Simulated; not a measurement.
# What a change does: single-point calculation on In₁₅WSe₁₆

System: In₁₅WSe₁₆ (defect cell, 32 atoms in the cell, total charge +1).
Method of run A: DFT PBE, scalar-relativistic, plane waves, PAW, spin-polarised.

The structure derives from a Materials Project entry. Text and figures count atoms from 1; the logs count them from 0 in places.

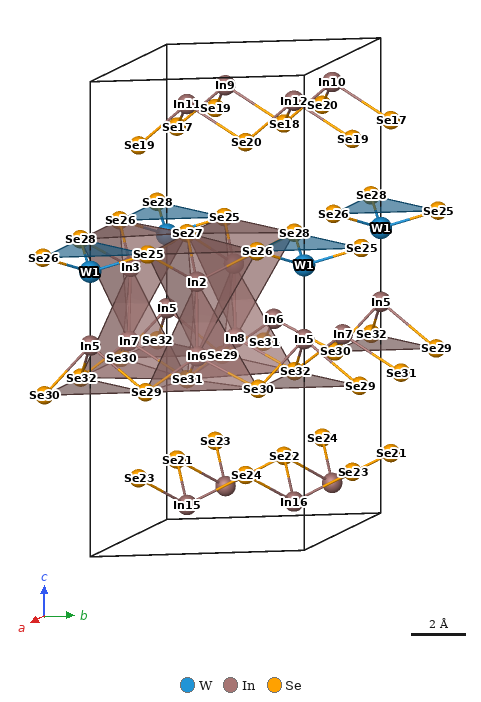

The structure as given in the input (polyhedral view of the cell of the calculation, seen slightly off an axis; polyhedra are completed across the faces of the cell; atoms are numbered from 1 in the order of the input). An atom can appear more than once, as a periodic image.

### Input, run A
```yaml
crystal:
  lattice:
    - [8.094659, 0.0, 0.0]
    - [-4.047329, 7.01018, 0.0]
    - [0.0, 0.0, 18.052065]
  atoms:
    - { symbol: W, position: [6.86867e-05, 0.0006425844, 0.5999728526], spin: 1.24 }
    - { symbol: In, position: [-0.0108574099, 0.4947943318, 0.5714392367] }
    - { symbol: In, position: [0.5064123003, 0.0119895188, 0.5714686084] }
    - { symbol: In, position: [0.5064733065, 0.4952576004, 0.5714870036] }
    - { symbol: In, position: [0.0004495216, 0.0006727317, 0.4446872101] }
    - { symbol: In, position: [-0.00034975, 0.5001312287, 0.4154011385] }
    - { symbol: In, position: [0.5011455725, 0.0015847572, 0.4154123587] }
    - { symbol: In, position: [0.501153284, 0.5003507661, 0.4154310571] }
    - { symbol: In, position: [0.1665813358, 0.3333824359, 0.9225016694] }
    - { symbol: In, position: [0.1665992482, 0.8333421366, 0.922503907] }
    - { symbol: In, position: [0.6666972473, 0.333405867, 0.9222823232] }
    - { symbol: In, position: [0.666642237, 0.8334012036, 0.9224939689] }
    - { symbol: In, position: [0.1674058572, 0.3345798766, 0.0787853809] }
    - { symbol: In, position: [0.1673964425, 0.8331527646, 0.0787856685] }
    - { symbol: In, position: [0.6668201062, 0.3335860554, 0.0784411829] }
    - { symbol: In, position: [0.6658486082, 0.8330782793, 0.078776489] }
    - { symbol: Se, position: [0.3331834653, 0.1666570458, 0.8507216591] }
    - { symbol: Se, position: [0.3332934868, 0.6667083574, 0.8505222508] }
    - { symbol: Se, position: [0.8333393428, 0.1666411641, 0.8506740388] }
    - { symbol: Se, position: [0.8333350981, 0.6668310899, 0.8506858463] }
    - { symbol: Se, position: [0.3334347216, 0.1668844345, 0.1500113858] }
    - { symbol: Se, position: [0.3335208496, 0.6669332513, 0.1510453779] }
    - { symbol: Se, position: [0.8336014562, 0.1668889919, 0.1499693787] }
    - { symbol: Se, position: [0.8336110028, 0.6670551342, 0.1499768172] }
    - { symbol: Se, position: [0.1637774786, 0.3270228797, 0.6448780719], spin: 0.2 }
    - { symbol: Se, position: [0.1635296424, 0.8375651279, 0.6446839349], spin: 0.2 }
    - { symbol: Se, position: [0.667229877, 0.3339978043, 0.6504288746] }
    - { symbol: Se, position: [0.6737358241, 0.8372714054, 0.6451198112], spin: 0.2 }
    - { symbol: Se, position: [0.1585717375, 0.3164524965, 0.3545927682] }
    - { symbol: Se, position: [0.1584865123, 0.842827089, 0.3546588389] }
    - { symbol: Se, position: [0.6672117781, 0.3339928256, 0.3433933624] }
    - { symbol: Se, position: [0.6848513998, 0.8427962974, 0.3545133002] }
magnetization:
  spin_polarized: true
total_charge: 1
basis:
  ecutwfc: 420
  fft_grid_basis: typed
kpoints:
  mp_grid: { grid: [3, 3, 1] }
hamiltonian:
  xc: pbe
  pseudopotentials: { kind: paw }
scf:
  occupations: { method: gaussian, width: 0.05 }
output:
  forces: true
  stress: false
  eigenvalues: true
  bader: true
  write_density: true
  volumetric_format: npy
  populations: true
```

Command:
```bash
dft run input.yaml --threads 4 --pin off --max-ram 10240MiB --backend cpu --events-out ev --progress --plain --runs-dir out
```

Hardware: 4 threads of Arm Neoverse V2, 24 GiB of memory available, shared host.

### Output, shortened to warnings, some set-up lines, iterations and results (run A)
```
WARN: the starting moments were not kept: the SCF closed with an absolute magnetisation of 7.6e-4 μB, where they sum to 1.84 μB in size (4 sites). That is at most 0.1 of that sum. Measured as dr2_m measures the in/out step, that magnetisation stands 8.1e-8 eV from none, at or under the dr2_threshold of 1.0e-7 eV: it is no larger than a step whose dr2_m would equal this threshold. The system may …
Basis set: ecut = 420 eV, 20083 PW (Γ), exchange–correlation on 120×120×250 points (8 copies of the dense FFT grid, shifted against one another)
Symmetry: 1 space group operations
k-points: 5 of 9 (time reversal used)
[...]
SCF iter   1: F=—  HF=-181883.788505 eV  |F-HF|=—  |Δ(HF+E_count)|=         —  Δρ=1.71e-2 (↑1.71e-2 ↓1.47e-2)  dr2=4.64e1  dr2_m=1.34e-1  M=0.535 μB ∫|m|=0.812 μB  β_m=0.30  …
SCF iter   2: F=—  HF=-181881.716178 eV  |F-HF|=—  |Δ(HF+E_count)|=    2.07e0  Δρ=1.30e-2 (↑1.30e-2 ↓1.14e-2)  dr2=3.09e1  dr2_m=8.28e-2  M=0.445 μB ∫|m|=0.611 μB  β_m=0.65  …
SCF iter   3: F=—  HF=-181877.891765 eV  |F-HF|=—  |Δ(HF+E_count)|=    3.82e0  Δρ=3.29e-3 (↑3.29e-3 ↓3.10e-3)  dr2=5.33e0  dr2_m=1.98e-3  M=0.267 μB ∫|m|=0.363 μB  β_m=0.77  …
SCF iter   4: F=—  HF=-181877.615080 eV  |F-HF|=—  |Δ(HF+E_count)|=   2.77e-1  Δρ=2.20e-3 (↑2.20e-3 ↓2.15e-3)  dr2=2.85e0  dr2_m=5.38e-4  M=0.218 μB ∫|m|=0.276 μB  β_m=0.89  …
SCF iter   5: F=—  HF=-181877.443027 eV  |F-HF|=—  |Δ(HF+E_count)|=   1.72e-1  Δρ=1.35e-3 (↑1.21e-3 ↓1.35e-3)  dr2=1.73e0  dr2_m=3.15e-4  M=0.214 μB ∫|m|=0.248 μB  β_m=0.81  …
[... 28 lines ...]
SCF iter   1: F=—  HF=-181877.074915 eV  |F-HF|=—  |Δ(HF+E_count)|=         —  Δρ=2.99e-7 (↑2.95e-7 ↓2.99e-7)  dr2=9.23e-9  dr2_m=3.81e-10  M=0.000 μB ∫|m|=0.001 μB  …
SCF iter   2: F=—  HF=-181877.074915 eV  |F-HF|=—  |Δ(HF+E_count)|=   7.12e-8  Δρ=1.79e-6 (↑1.79e-6 ↓1.79e-6)  dr2=8.66e-7  dr2_m=3.40e-10  M=-0.000 μB ∫|m|=0.001 μB  …
SCF iter   3: F=—  HF=-181877.074915 eV  |F-HF|=—  |Δ(HF+E_count)|=   4.80e-8  Δρ=1.21e-6 (↑1.21e-6 ↓1.21e-6)  dr2=2.87e-7  dr2_m=3.29e-10  M=-0.000 μB ∫|m|=0.001 μB  …
SCF iter   4: F=-181877.074915 eV  HF=-181877.074915 eV  |F-HF|=4.83e-9  |Δ(HF+E_count)|=   2.20e-8  Δρ=2.07e-7 (↑2.07e-7 ↓2.04e-7)  dr2=5.33e-9  dr2_m=3.23e-10  M=-0.000 μB …
SCF 2 converged in 4 iterations: F = -181877.074915 eV  dr2 = 5.33e-9
WARN: the run takes no state from an SCF towards Hund's moment on open shells that bore less, with the run's symmetry operations kept: the memory left no room for the minimisation of its SCF, so that no field was tried
WARN: the starting moments were not kept: the SCF closed with an absolute magnetisation of 7.6e-4 μB, where they sum to 1.84 μB in size (4 sites). That is at most 0.1 of that sum. Measured as dr2_m measures the in/out step, that magnetisation stands 8.1e-8 eV from none, at or under the …
SCF converged after 32 iterations
Magnetization: 0.0000 μB (232.0000 up, 232.0000 down)
Absolute magnetization: 0.0008 μB (∫|ρ↑−ρ↓|, with the PAW one-centre terms)
Spin contamination: 0.0000 ħ² per cell (⟨S²⟩ above its minimum at these occupations)
[...]
```

Run B used a changed input.

### The two runs side by side

| quantity | run A | run B |
| --- | --- | --- |
| outcome | converged | converged |
| free energy per atom (eV) | −5683.6586 | −5683.4624 |
| energy per atom, smearing taken to zero (eV) | −5683.6584 | −5683.4622 |
| gap on the mesh (eV) | 0.00 | 0.00 |
| net moment of the cell (μB) | 0.00 | 1.17 |
| absolute moment of the cell (μB) | 0.00 | 1.30 |
| largest force (eV/Å) | 0.738 | 0.373 |
| irreducible k-points | 5 | 5 |
| plane waves at Γ | 20083 | 20083 |
| SCF iterations | – | 16 |
| wall time (shared host) | 11 min | 5.9 min |

What was changed in the input?

The change (lines with − go, lines with + come):
```diff
-total_charge: 1
```

The total energies belong to different systems, so their difference says nothing on which is more stable or more accurate. The net moment of the cell goes from 0.00 to 1.17 μB. The largest force goes from 0.738 to 0.373 eV/Å. A charged cell is computed with a uniform neutralising background, so its energy and pressure depend on the cell and aren't those of a real crystal. On the same kind of shared host run B took about 0.52 times as long.

### Output, shortened to warnings, some set-up lines, iterations and results (run B)
```
Basis set: ecut = 420 eV, 20083 PW (Γ), exchange–correlation on 120×120×250 points (8 copies of the dense FFT grid, shifted against one another)
Symmetry: 1 space group operations
k-points: 5 of 9 (time reversal used)
[...]
SCF iter   1: F=—  HF=-181877.030849 eV  |F-HF|=—  |Δ(HF+E_count)|=         —  Δρ=1.79e-2 (↑1.79e-2 ↓1.51e-2)  dr2=4.95e1  dr2_m=1.84e-1  M=0.212 μB ∫|m|=0.550 μB  β_m=0.30  …
SCF iter   2: F=—  HF=-181871.100473 eV  |F-HF|=—  |Δ(HF+E_count)|=    5.93e0  Δρ=1.07e-2 (↑1.07e-2 ↓1.06e-2)  dr2=7.41e0  dr2_m=5.17e-2  M=0.595 μB ∫|m|=0.654 μB  β_m=0.35  …
SCF iter   3: F=—  HF=-181870.402496 eV  |F-HF|=—  |Δ(HF+E_count)|=   6.98e-1  Δρ=7.32e-3 (↑7.32e-3 ↓7.26e-3)  dr2=1.91e0  dr2_m=2.15e-2  M=0.556 μB ∫|m|=0.634 μB  β_m=0.51  …
SCF iter   4: F=—  HF=-181870.625285 eV  |F-HF|=—  |Δ(HF+E_count)|=   2.23e-1  Δρ=3.32e-3 (↑3.32e-3 ↓2.93e-3)  dr2=7.41e-1  dr2_m=5.90e-3  M=0.783 μB ∫|m|=0.851 μB  β_m=0.60  …
SCF iter   5: F=—  HF=-181870.779618 eV  |F-HF|=—  |Δ(HF+E_count)|=   1.54e-1  Δρ=1.38e-3 (↑1.38e-3 ↓1.19e-3)  dr2=1.07e-1  dr2_m=6.67e-3  M=0.915 μB ∫|m|=0.993 μB  β_m=0.62  …
[... 7 lines ...]
SCF iter  13: F=—  HF=-181870.795678 eV  |F-HF|=—  |Δ(HF+E_count)|=   3.79e-7  Δρ=2.93e-6 (↑2.22e-6 ↓2.93e-6)  dr2=4.32e-7  dr2_m=5.08e-8  M=1.168 μB ∫|m|=1.303 μB  β_m=0.80  …
SCF iter  14: F=—  HF=-181870.795679 eV  |F-HF|=—  |Δ(HF+E_count)|=   9.65e-8  Δρ=1.38e-6 (↑1.22e-6 ↓1.38e-6)  dr2=3.53e-8  dr2_m=1.30e-8  M=1.168 μB ∫|m|=1.303 μB  β_m=0.90  …
SCF iter  15: F=—  HF=-181870.795679 eV  |F-HF|=—  |Δ(HF+E_count)|=   4.27e-8  Δρ=7.52e-7 (↑7.52e-7 ↓6.94e-7)  dr2=3.09e-8  dr2_m=4.13e-9  M=1.168 μB ∫|m|=1.303 μB  β_m=0.84  …
SCF iter  16: F=-181870.795679 eV  HF=-181870.795679 eV  |F-HF|=7.28e-10  |Δ(HF+E_count)|=   6.96e-9  Δρ=2.97e-7 (↑2.66e-7 ↓2.97e-7)  dr2=2.26e-9  dr2_m=5.34e-10  M=1.168 μB …
SCF 1 converged in 16 iterations: F = -181870.795679 eV  dr2 = 2.26e-9
SCF converged after 16 iterations
Magnetization: 1.1680 μB (233.0840 up, 231.9160 down)
Absolute magnetization: 1.3046 μB (∫|ρ↑−ρ↓|, with the PAW one-centre terms)
Spin contamination: 0.0704 ħ² per cell (⟨S²⟩ above its minimum at these occupations)
Per-site moments (μB) at R_I (Å): [(0.6112579663228984, 1.0012288518931425), (0.008939475274868996, 1.1011362220808056), (0.008892948281941586, 1.1012530695380671), (0.008852239373595304, 1.1011998478932774), (-0.005868091615299974, 1.133026325581966), (0.0030014870185434495, 1.090056760837723), …
Free energy (F): -181870.795679 eV
Harris-Foulkes:  -181870.795679 eV  (|F-HF|=7.28e-10)
Internal energy: -181870.782016 eV  (E = F + TS)
E sigma→0 (E₀):  -181870.788847 eV
Entropy (-TS):   -0.013662 eV (-0.427 meV/atom)
Fermi energy:    6.684956 eV
--- Per-component energies (eV) ---
  E_band       = -7984.349131
  E_kinetic    = 5973.449601
  E_local      = -67455.716001  (includes V_loc(G=0)·N_el)
  E_nonlocal   = -4020.002075
  E_hartree    = 30987.687340
  E_xc         = -5153.506350
  E_vxc        = -3284.271573  (∫ρ·V_xc dr)
  E_paw        = -101467.809885  (= ΣΔE_a)
  E_vpaw       = -1173.177015  (= ΣTr[D̂ρ^β])
  E_aug_tail   = -0.009266  (compensation charges beyond the density's cutoff)
  E_ewald      = -40734.875380
  E_smearing   = -0.013662  (= −TS)
  E_closure    = -0.000000  (closes the sum)
  Σ components = -181870.795679   (vs F -181870.795679, Δ=0.00e0)
--- Forces (eV/Å), atoms counted from 1 ---
  atom   1  W      0.00063829    -0.00336265    -0.09580105
[...]
```

For both runs: Spin–orbit coupling is left out, which matters for W. For run A: Warnings: the search outside the symmetry group is no proof of a minimum; starting moments were lost or changed. The cell is charged and computed with a neutralising background, so its energy and pressure depend on the cell and aren't those of a real crystal.
